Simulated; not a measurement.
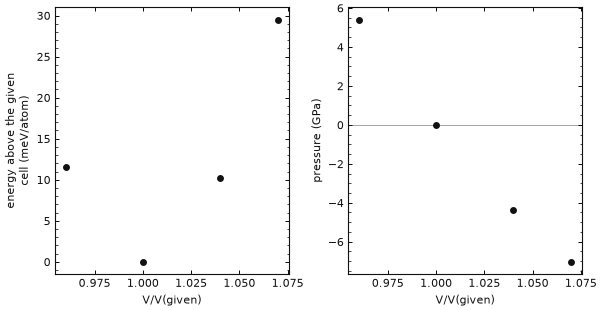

The picture above shows the energy above the given cell and pressure against V/V(given) for LaSi₃Rh, space group I4mm (No. 107).

Structure:
```yaml
crystal:
  lattice:
    - [-2.13665, 2.13665, 4.92864]
    - [2.13665, -2.13665, 4.92864]
    - [2.13665, 2.13665, -4.92864]
  atoms:
    - { symbol: La, position: [0.99994, 0.99994, 0.00000] }
    - { symbol: Rh, position: [0.65448, 0.65448, 0.00000] }
    - { symbol: Si, position: [0.41136, 0.41136, 0.00000] }
    - { symbol: Si, position: [0.26210, 0.76210, 0.50000] }
    - { symbol: Si, position: [0.76210, 0.26210, 0.50000] }
```

How it was computed, with an electronic-structure code: plane-wave density functional theory, PAW datasets, Gaussian smearing 0.05 eV: equation of state, the given cell scaled in volume with shape and atoms relaxed at each volume (as far as symmetry leaves them free); third-order Birch-Murnaghan fit. Level: r2SCAN, no spin polarisation.

- PAW set: soft_2
- wave cutoff: 500 eV
- k mesh: 10×10×10
- symmetry use: detected

V(given) is 18.00 Å³/atom.

The points at V/V(given) 0.98 and 1.02 are left out of the plot. What values does the calculation give there?

```json
{"V/V(given)": "0.98", "energy above the given cell (meV/atom)": "2.75", "pressure (GPa)": "2.5"}
{"V/V(given)": "1.02", "energy above the given cell (meV/atom)": "2.68", "pressure (GPa)": "-2.3"}
```

Wall time of the runs with 5 atoms in the input, where recorded: r2SCAN fixed-volume relaxation (5 runs), 65 to 82 s each; r2SCAN single point, 84 s. They ran on 4 threads of Arm Neoverse V2. Launch command: `dft run input.yaml --threads 4 --pin off --max-ram 7168MiB --backend cpu --events-out ev --progress --plain --runs-dir out`. The times give a sense of scale, and aren't a controlled comparison. The hosts were shared, and the program was a development build.
